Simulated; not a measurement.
System: NiO$_{2}$, space group R-3m, 3 atoms in the primitive cell.

```
Ni O
1.0
     1.40213    0.80952    6.97429
    -1.40213    0.80952    6.97429
     0.00000   -1.61904    6.97429
Ni O
1 2
Direct
  0.00000 0.00000 0.00000
  0.37879 0.37879 0.37879
  0.62121 0.62121 0.62121
```

Computed with an electronic-structure code: PBEsol, built-in PAW, collinear spin, ferromagnetic start that ends with little or no moment, no spin-orbit coupling, 11×11×11 k mesh, 420 eV cutoff, Fermi-Dirac smearing of 0.05 eV.

Predict the main features of the band structure and density of states. The path is Γ–L–B1|B–Z–Γ–X|Q–F–P1–Z|L–P.

The bands leave a gap. The gap along this path is 1.25 eV and indirect, from the valence-band top between B and Z to the conduction-band bottom between P1 and Z; the smallest direct gap is 1.45 eV, between P1 and Z. At Z the top valence band lies only 0.09 eV lower. The top valence band spans 0.9 eV and the lowest conduction band 1.1 eV. The direct gaps are 2.60 eV at F, 2.59 eV at P and 2.47 eV at Γ. Within the window shown, the tallest peak of the filled states lies 1.2 eV under the valence-band top, at about 5 states per eV and cell.

The PAW data sets were made with another functional. LDA, GGA and most meta-GGA functionals understate gaps. The cell is at −4 GPa in this functional. The cell comes from a database of computed structures, and whether it is the stable form of this composition wasn't checked. In reduced coordinates of the cell that was run, L is (0.5, 0, 0), B1 is (0.5, 0.176, −0.176), B is (0.824, 0.5, 0.176), Z is (0.5, 0.5, 0.5), X is (0.338, 0, −0.338), Q is (0.662, 0.338, 0), F is (0.5, 0.5, 0), P1 is (0.662, 0.662, 0.176) and P is (0.824, 0.338, 0.338).

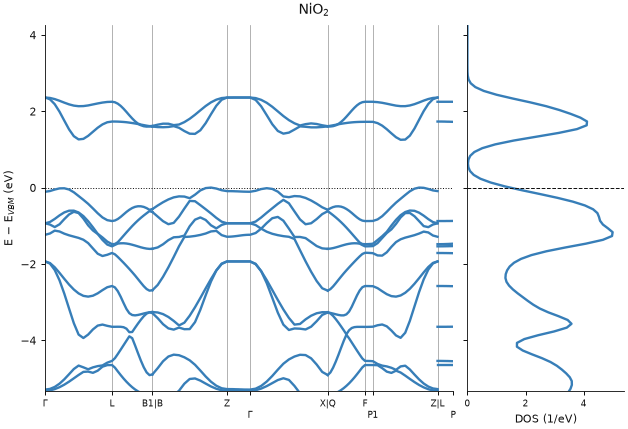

Band structure and density of states. Energies are counted from the top of the valence band. The DOS curve is built from the levels of the k mesh with Gaussians 0.55 eV wide, which also blur the band edges; ripples of that width can come from the mesh.

The PBEsol band structure behind this (3 atoms in its input) needed 38 s of wall time on 2 threads of Intel Xeon at 2.5 GHz (Skylake/Cascade Lake). Command: `dft run input.yaml --threads 2 --pin off --max-ram 5632MiB --backend cpu --events-out ev --progress --plain --runs-dir out`. The host was shared, and the program was a development build.
